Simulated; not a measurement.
Single-point calculation, with input and output: VS (part 1 of 2)

The run: single-point calculation of VS (P6₃/mmc, 8 atoms in the cell). Method and program: DFT PBEsol+U+J, scalar-relativistic, plane waves, PAW, U = 4 eV, J = 0.9 eV on V atom 1 d; U = 4 eV, J = 0.9 eV on V atom 2 d; U = 4 eV, J = 0.9 eV on V atom 5 d; U = 4 eV, J = 0.9 eV on V atom 6 d, spin-polarised.

The structure derives from an entry of the Crystallography Open Database. It belongs to a series of runs on one base structure; here: from atoms, default search. Figures and captions count atoms from 1; the log counts them from 0 in places.

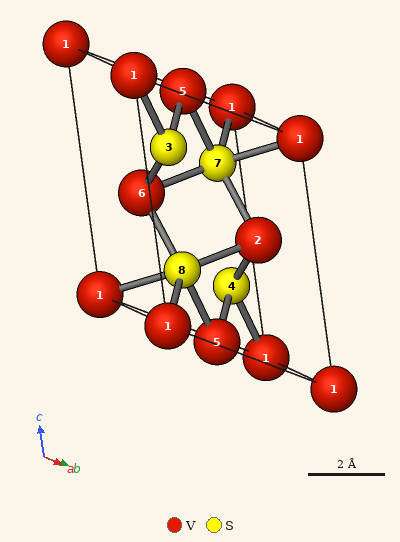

The structure (ball-and-stick view of the reduced cell, seen at an oblique angle; atoms are numbered from 1 in the order of the input). Near neighbours in the crystal (not all of them lie inside the picture): V has 6 S at 2.41 Å; S has 6 V at 2.41 Å.

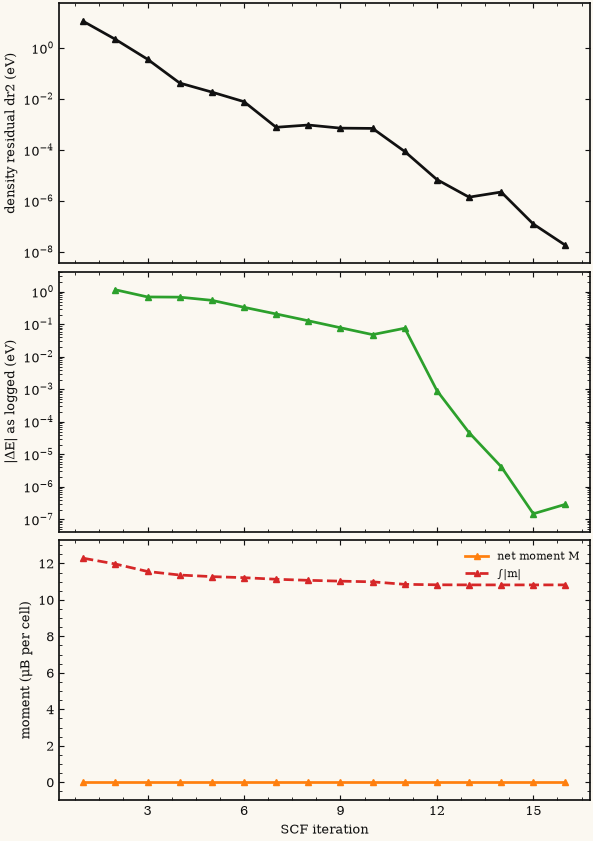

Convergence of the self-consistent field: density residual dr2, size of the energy change and magnetic moment against the SCF iteration. The residual falls almost steadily, with no more than small rises. The net moment stays at 0.0 μB per cell.

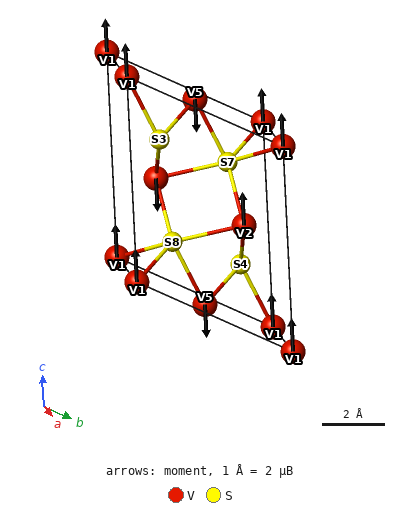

Magnetic moments of the sites as black arrows (ball-and-stick view of the reduced cell, seen slightly off an axis; atoms are numbered from 1 in the order of the input); small moments hardly show. The run is collinear, so the axis drawn is arbitrary. Site moments: V1 (2.19 μB); V5 (−2.19 μB); V2 (2.19 μB); V6 (−2.19 μB). They are counted near the atoms and needn't add up to the moment of the cell.

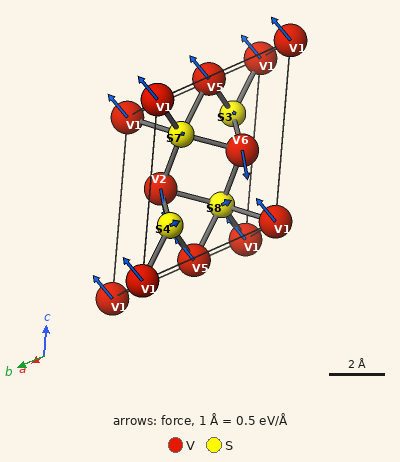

Forces on the atoms as blue arrows (ball-and-stick view of the reduced cell, seen at an oblique angle; atoms are numbered from 1 in the order of the input). The largest act on all 4 V atoms (0.57 eV/Å); S4, S8 (0.23 eV/Å). The geometry is not a stationary point of this energy.

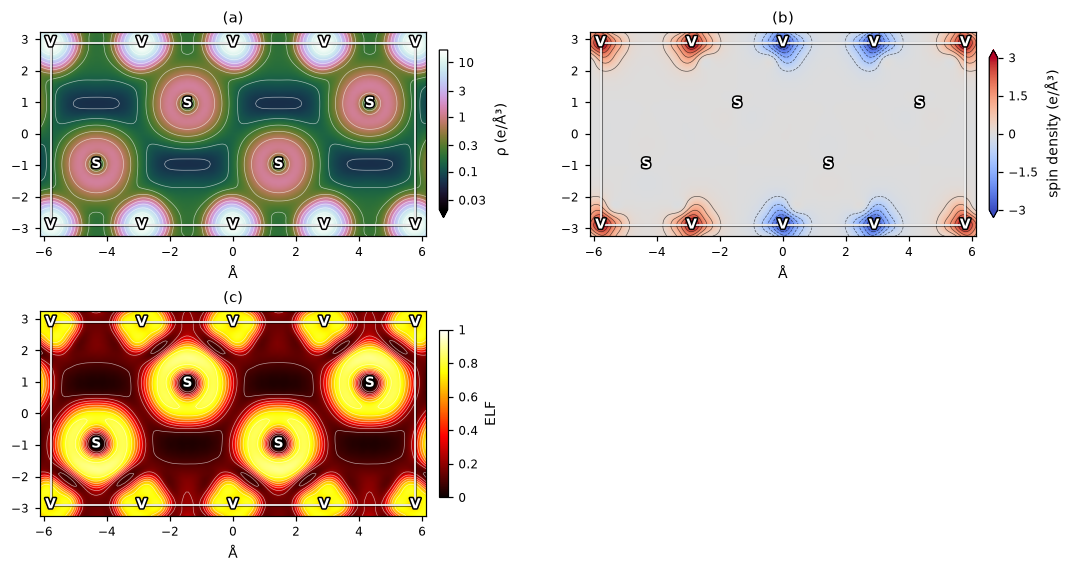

(a) valence pseudo-density; (b) magnetisation density (up minus down); (c) ELF on the (100) plane of the conventional cell of the magnetic structure. Atoms in the plane: V and S. V–S (2.41 Å): ρ at the midpoint is about 0.42 e/Å³; the ELF is about 0.40 at the midpoint. Away from the nuclei the density in this plane falls to 0.06 e/Å³ at its lowest. The strong features right at V lie inside the PAW spheres (semicore, d or f shells) and say nothing about bonding. The cell of the calculation (8 atoms) carries 0.0 μB net. The plotted fields are those of the smooth pseudo-waves, so they aren't physical inside the PAW spheres.

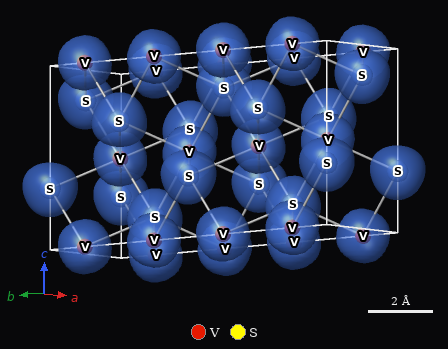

Isosurface of the valence pseudo-density at 0.8 e/Å³ (blue), seen at an oblique angle. Sticks mark near contacts. The outline is the cell set on symmetry axes of the magnetic structure. At this value the density breaks into separate islands; it holds about 65 % of the electrons treated as valence (semicore included). It is pinched off along the V–S (2.41 Å) contacts. On the grid the lowest density along these lines, outside the cores, is 0.38 e/Å³ (V–S, 2.41 Å).

The input and output of the run follow.

The input:
```yaml
crystal:
  lattice:
    - [3.33999779, 0.0, 0.0]
    - [-1.66999889, 2.89252293, 5.78499981]
    - [0.0, 0.0, 11.56999962]
  atoms:
    - { symbol: V, position: [0.0, 0.0, 0.0], spin: 3.0 }
    - { symbol: V, position: [0.0, 0.0, 0.25], spin: 3.0 }
    - { symbol: S, position: [0.3333333333, 0.6666666667, 0.7916666667] }
    - { symbol: S, position: [0.6666666667, 0.3333333333, 0.2083333334] }
    - { symbol: V, position: [0.0, 0.0, 0.5], spin: -3.0 }
    - { symbol: V, position: [0.0, 0.0, 0.75], spin: -3.0 }
    - { symbol: S, position: [0.3333333333, 0.6666666667, 0.2916666666] }
    - { symbol: S, position: [0.6666666667, 0.3333333333, 0.7083333334] }
basis:
  ecutwfc: 420
  ecutrho_ratio: 4
kpoints:
  mp_grid: { grid: [7, 7, 7] }
hamiltonian:
  xc: pbesol
  hubbard:
    sites:
      - { site: 0, l: d, u: 4.0, j: 0.9 }
      - { site: 1, l: d, u: 4.0, j: 0.9 }
      - { site: 4, l: d, u: 4.0, j: 0.9 }
      - { site: 5, l: d, u: 4.0, j: 0.9 }
scf:
  occupations: { method: gaussian, width: 0.05 }
output:
  forces: true
  stress: true
  eigenvalues: true
  populations: true
  hubbard:
    sites:
      - { site: 0, l: d }
      - { site: 1, l: d }
      - { site: 4, l: d }
      - { site: 5, l: d }
  write_density: true
  write_potential: true
  elf: true
  volumetric_format: npy
magnetization:
  spin_polarized: true
```

Launched with:
```bash
dft run input.yaml --threads 4 --pin off --max-ram 6144MiB --backend cpu --events-out ev --progress --plain --runs-dir out
```

Log:
```
V: projections on atomic orbitals take those of the free atom [Ne] 3s2 3p6 3d3 4s2, of charge +0.00 (hamiltonian.pseudopotentials.projection_atoms); the dataset's partial waves leave at most 5.8e-7 of an orbital's norm unspanned inside its sphere
S: projections on atomic orbitals take those of the free atom [Ne] 3s2 3p4, of charge +0.00 (hamiltonian.pseudopotentials.projection_atoms); the dataset's partial waves leave at most 1.6e-7 of an orbital's norm unspanned inside its sphere
Engine: dft, aarch64-unknown-linux-gnu
Pseudopotentials: kind: paw
Pseudopotential: V, paw, valence charge 13, recommended cutoff 420 eV (normal), V.paw
Pseudopotential: S, paw, valence charge 6, recommended cutoff 420 eV (normal), S.paw
Functional definition: PBEsol
  exchange = pbesol_x
  correlation = pbesol_c
Crystal: 8 atoms, lattice volume = 111.778 Å³
Basis set: ecut = 420 eV, 2255 PW (Γ), exchange–correlation on 48×90×160 points (8 copies of the dense FFT grid, shifted against one another)
Bands: 53, of which v1, the nominal top of the filled ones, is band 38 counted from 1 (37 counted from 0)
Symmetry: 4 space group operations
Space group: Imm2 (ITA 44), of the structure as read, at distance tolerance 4.8e-5 Å
Magnetic group: BNS 44.234 (UNI 332), of the structure as read, at distance tolerance 4.8e-5 Å
k-points: 64 of 343 (time reversal used)
Non-local potential: V, projectors of the file, l = 0: 3, l = 1: 2, l = 2: 3, l = 3: 1
Non-local potential: S, projectors of the file, l = 0: 2, l = 1: 2, l = 2: 2
PAW form: soft (Blöchl's): semilocal exchange-correlation on the pseudo side does not see the compensation charge
PAW frozen core: V, regenerated for the run's functional, and the local potential with it (the file was generated under x = pbe(κ = 0.804, μ = 0.2195149727645171), c = pbe(β = 0.06672455060314922))
PAW frozen core: S, regenerated for the run's functional, and the local potential with it (the file was generated under x = pbe(κ = 0.804, μ = 0.2195149727645171), c = pbe(β = 0.06672455060314922))
PAW one-centre angular grid: V, 590 points (default); XC on 64 Gauss nodes
PAW one-centre angular grid: S, 110 points (default); XC on 64 Gauss nodes
Initial density: superposition of atomic densities (chi_scale 0.1, normalization cell, long waves kept (reshape's long-wave potential 0.00 eV rms))
Starting moments: Σ|m| = 12 μB on 4 of 8 sites
Starting magnetic order: antiferromagnet; a translation exchanges its spin sublattices: spin-degenerate at every k-point
Initial wavefunctions: pseudopotential atomic-orbital guess
Functional: x = pbesol(κ = 0.804, μ = 0.12345679012345678), c = pbesol(β = 0.046)
```

Timing: the run behind this (8 atoms in its input) needed 40 s on 4 threads of Arm Neoverse N1, with a peak memory of 0.92 GiB. The host was shared with other jobs. The program was a development build.
